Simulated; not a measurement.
Input

```
crystal:
  lattice:
    - [2.5051851807, 0.0, 0.0]
    - [1.2500915888, 2.1709960408, 0.0]
    - [0.0, 0.0, 26.0]
  atoms:
    - { symbol: B, position: [0.4998931263, 0.4998931263, 0.5] }
    - { symbol: "N", position: [0.8334068837, 0.8334068837, 0.5] }
  periodic: [true, true, false]
basis:
  ecutwfc: 420
kpoints:
  mp_grid: { grid: [10, 10, 1] }
hamiltonian:
  xc: pbe
  dispersion: d3bj
scf:
  occupations: { method: gaussian, width: 0.02 }
output:
  forces: true
  stress: true
  eigenvalues: true
  write_density: true
  write_potential: true
  elf: true
  volumetric_format: npy
relax:
  adjacent_minimum: "off"
  f_tol: 0.005
  max_steps: 80
  cell: { stress_2d_tol: 0.02 }
```

Run with:

```sh
dft run input.yaml --threads 1 --pin off --max-ram 3072MiB --backend cpu --events-out ev --progress --plain --runs-dir out
```

The fields are those of the relaxed geometry.

These are results of DFT PBE+D3(BJ), scalar-relativistic, plane waves, PAW, not measurements.

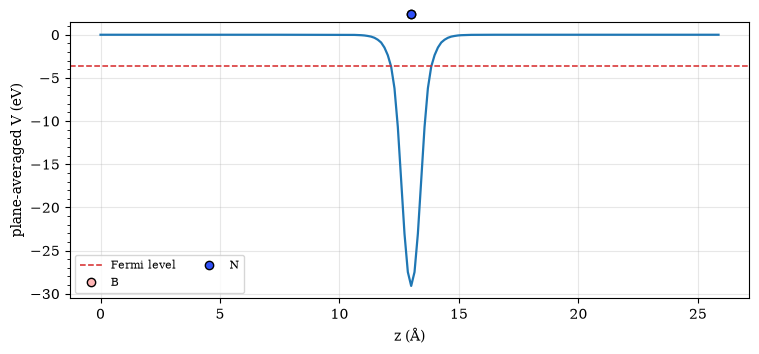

BN (slab). Plane average of the electrostatic potential (local pseudopotential plus Hartree) felt by an electron across the slab. Circles mark the heights of the atoms.

### How far above the Fermi level of the calculation is the vacuum level?

3.6 eV. The slab has a gap, so where the Fermi level lies in it, or at its edge, is a convention, and this isn't a work function in the metallic sense.

### How thick is the slab, and how wide the vacuum?

The outermost nuclei are 0.0 Å apart, in 1 atomic plane; the rest of the cell's height, 26.0 Å, is vacuum.

A run of the PBE+D3(BJ) cell relaxation behind this (2 atoms in its input) took 23 s on one thread (processor not recorded). The program was a development build.
